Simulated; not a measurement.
The coordinates of a crystal:

```cif
data_structure
_symmetry_space_group_name_H-M 'P 1'
_symmetry_Int_Tables_number 1
_cell_length_a 5.3312
_cell_length_b 5.3312
_cell_length_c 5.3312
_cell_angle_alpha 90.000
_cell_angle_beta 90.000
_cell_angle_gamma 90.000
_cell_volume 151.52
loop_
_atom_site_label
_atom_site_type_symbol
_atom_site_fract_x
_atom_site_fract_y
_atom_site_fract_z
_atom_site_occupancy
Al1 Al 0.00000 0.00000 0.00000 1
As1 As 0.25000 0.25000 0.25000 1
Al2 Al 0.00000 0.50000 0.50000 1
As2 As 0.25000 0.75000 0.75000 1
Al3 Al 0.50000 0.00000 0.50000 1
As3 As 0.75000 0.25000 0.75000 1
Al4 Al 0.50000 0.50000 0.00000 1
As4 As 0.75000 0.75000 0.25000 1
```

**What crystal do these data define?**

The stoichiometry is AlAs. The structure has F-43m (No. 216) symmetry and a face-centred cubic lattice. Structure type: zinc blende (sphalerite type). Counting shared atoms by their share gives 4 Al, 4 As, or 8 atoms. Each Al has four As in a tetrahedral arrangement at 2.31 Å. Each As atom has four Al in a tetrahedral arrangement at 2.31 Å around it. The bonds build a three-dimensional framework.

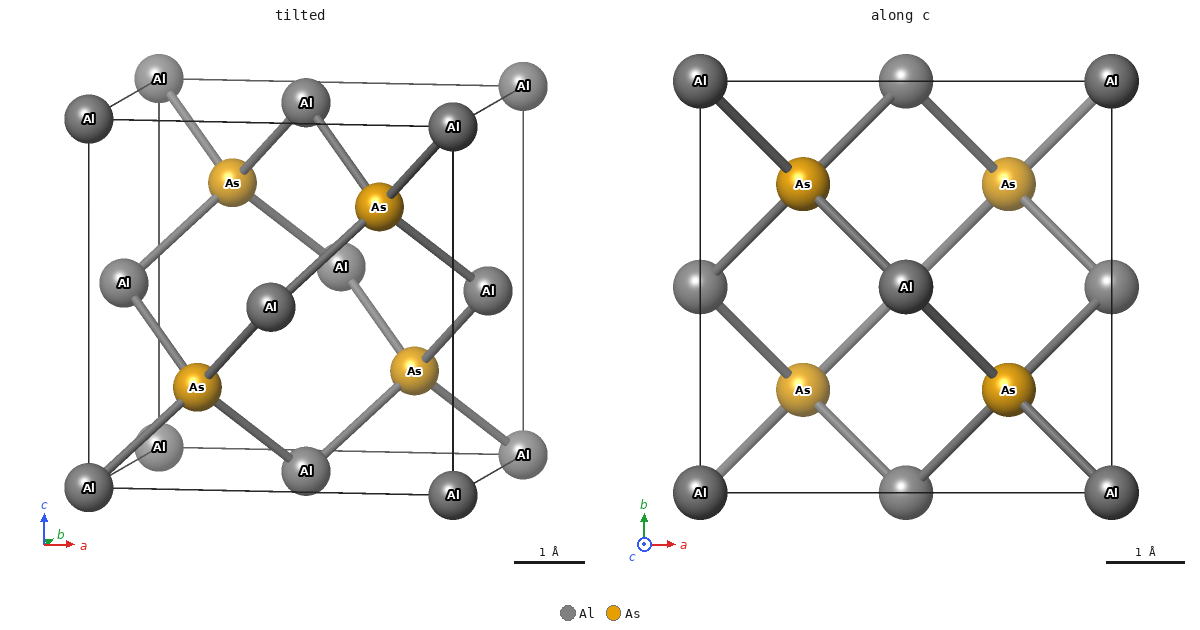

The figure gives a ball-and-stick picture of the atoms, viewed slightly off an axis and along the c axis. The lines enclose the conventional unit cell; boundary atoms appear with their images.

The model was built from a structure as deposited in the Crystallography Open Database. The cell was then strained or its atoms displaced on purpose. The program was used for an electronic-structure calculation on it.

Cost: a run of the PBEsol phonon calculation behind this took 2.2 min (wall time) on one thread of Arm Neoverse N1. Command: `dft run input.yaml --threads 1 --pin off --max-ram 1228MiB --backend cpu --events-out ev --progress --plain --runs-dir out`. The host was shared with other jobs. The program was a development build.
